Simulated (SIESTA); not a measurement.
# Energy of Be2C along an even scaling of the cell

System: Be2C (Fm-3m, 3 atoms in the cell).
Method: Kohn-Sham DFT of a periodic cell, PBEsol, PseudoDojo 0.4 standard, converted to PSML, no spin polarisation (SIESTA 5.4.2).

The 7 runs differ only in the geometry, by an even scaling of the cell at fixed fractional positions. The structure derives from an entry of the Crystallography Open Database.

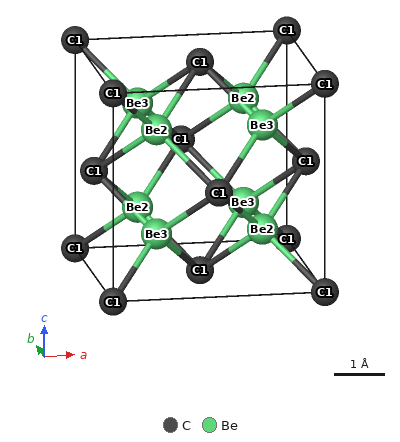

Figure 1. The structure of run 4 (ball-and-stick view of the cell 4 times as large as that of the calculation, set on its symmetry axes, seen slightly off an axis; atoms are numbered from 1 in the order of the input). An atom can appear more than once, as a periodic image.

### Input of run 4
```
SystemName                      Be2C
SystemLabel                     Be2C
NumberOfSpecies                 2
NumberOfAtoms                   3
%block ChemicalSpeciesLabel
  1   6 C
  2   4 Be
%endblock ChemicalSpeciesLabel

LatticeConstant                 1.0 Ang
%block LatticeVectors
     0.0000000000     2.1650000000     2.1650000000
     2.1650000000     0.0000000000     2.1650000000
     2.1650000000     2.1650000000     0.0000000000
%endblock LatticeVectors
AtomicCoordinatesFormat         Fractional
%block AtomicCoordinatesAndAtomicSpecies
     0.0000000000     0.0000000000     0.0000000000  1  C
     0.7500000000     0.7500000000     0.7500000000  2  Be
     0.2500000000     0.2500000000     0.2500000000  2  Be
%endblock AtomicCoordinatesAndAtomicSpecies

%block kgrid.MonkhorstPack
   11   0   0  0.0
    0  11   0  0.0
    0   0  11  0.0
%endblock kgrid.MonkhorstPack
XC.Functional                   GGA
XC.Authors                      PBEsol
PAO.BasisSize                   DZP
PAO.EnergyShift                 0.003 Ry
Mesh.Cutoff                     800 Ry
OccupationFunction              FD
ElectronicTemperature           0.05 eV
MaxSCFIterations                120
SCF.MustConverge                false
SCF.Mixer.Method                Pulay
SCF.Mixer.Weight                0.25
SCF.Mixer.History               8
SCF.DM.Tolerance                5.0e-05
SCF.H.Tolerance                 1.0e-03 eV
WriteForces                     true
Charge.Mulliken                 end
%block PAO.PolarizationScheme
  Be non-perturbative
%endblock PAO.PolarizationScheme
%block PAO.Basis
  Be 3
  n=1 0 2
    2.113 0.000
  n=2 0 2
    8.826 0.000
  n=2 1 1
    8.826
%endblock PAO.Basis
```

Command:
```bash
siesta < Be2C.fdf > Be2C.out 2>&1
```

Run 3 differs from it as follows:
```diff
-     0.0000000000     2.1650000000     2.1650000000
-     2.1650000000     0.0000000000     2.1650000000
-     2.1650000000     2.1650000000     0.0000000000
+     0.0000000000     2.1504693608     2.1504693608
+     2.1504693608     0.0000000000     2.1504693608
+     2.1504693608     2.1504693608     0.0000000000
```

### Results, with one run withheld

```csv
run,volume per atom (Å³),"free energy per atom, from the lowest run given (meV)",pressure (GPa),gap on the mesh (eV)
1,6.359,17.33,14.23,1.00
2,6.495,7.53,9.00,1.02
3,6.630,?,?,?
4,6.765,0.00,0.47,1.07
5,6.901,1.09,−3.00,1.09
6,7.036,5.11,−6.55,1.11
7,7.171,12.22,−10.25,1.12
```

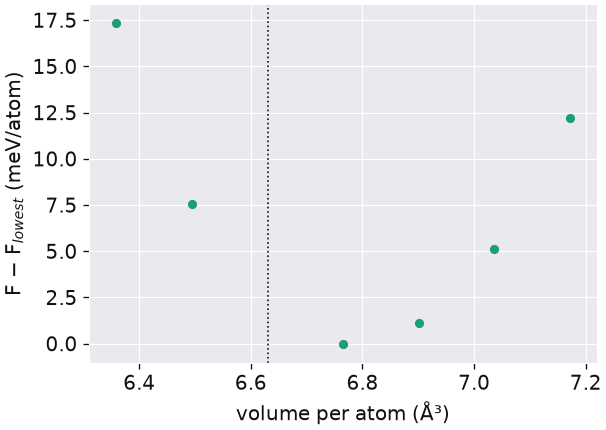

Figure 2. Free energy per atom of the runs given; the dotted line marks run 3.

What should run 3 give?

A cubic polynomial in V^(−2/3) (the Birch–Murnaghan form), fitted to the 6 runs given, misses them by at most 0.14 meV per atom. With x = V^(−2/3) − 0.27922 Å⁻², it reads F = −0.14379 + 28.663 x + 1.1749e+05 x² − 1.0678e+05 x³ (meV per atom). At run 3 it gives 1.97 meV per atom, and the run itself gives 1.98. The slope of the fit gives a pressure −dF/dV of 4.54 GPa there, and the run prints 4.35 GPa. The two needn't agree exactly: the fit is approximate, and the printed stress carries an error of its own. The fit has its minimum at 6.782 Å³ per atom, where V d²F/dV² gives 192 GPa: the bulk modulus at this level, since symmetry fixes the shape and the positions. The gap on the mesh goes, without turning, from 1.00 eV in run 1 to 1.12 eV in run 7; run 3 has 1.05 eV. These are gaps of this functional on this mesh, which can miss the band edges; they aren't the measured gap.

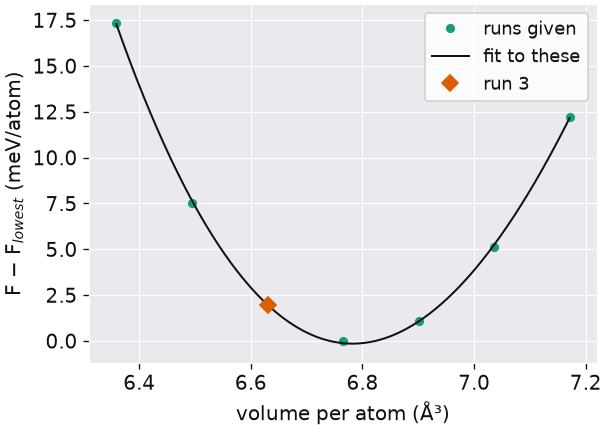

Figure 3. The fit and the withheld run.

### Some lines of the output (run 3)
```
[...]
outcell: Cell volume (Ang**3)        :     19.8898
stepf: Fermi-Dirac step function
siesta: Etot    =      -918.359396
siesta: FreeEng =      -918.359396
        iscf     Eharris(eV)        E_KS(eV)     FreeEng(eV)     dDmax    Ef(eV) dHmax(eV)
siesta: E_KS(eV) =             -918.8411
siesta: E_KS - E_eggbox =      -918.8411
siesta: Etot    =      -918.841093
siesta: FreeEng =      -918.841094
siesta:         Fermi =     -14.642266
siesta: Cell volume =         19.889771 Ang**3
    Orbital volume contribution        =           3.088881 eV
```

Notes: Points of doubt noted for this run: mulliken charges mean little with such far-reaching orbitals. With a small basis of atomic orbitals these values can differ much from converged plane-wave results.

Time and hardware: 7 timed runs behind this (PBEsol single point; inputs of 3 atoms) needed 89 s to 2 min of wall time each (median 1.8 min), on one thread of Arm Neoverse V1. The hosts were shared, so the times are rough.
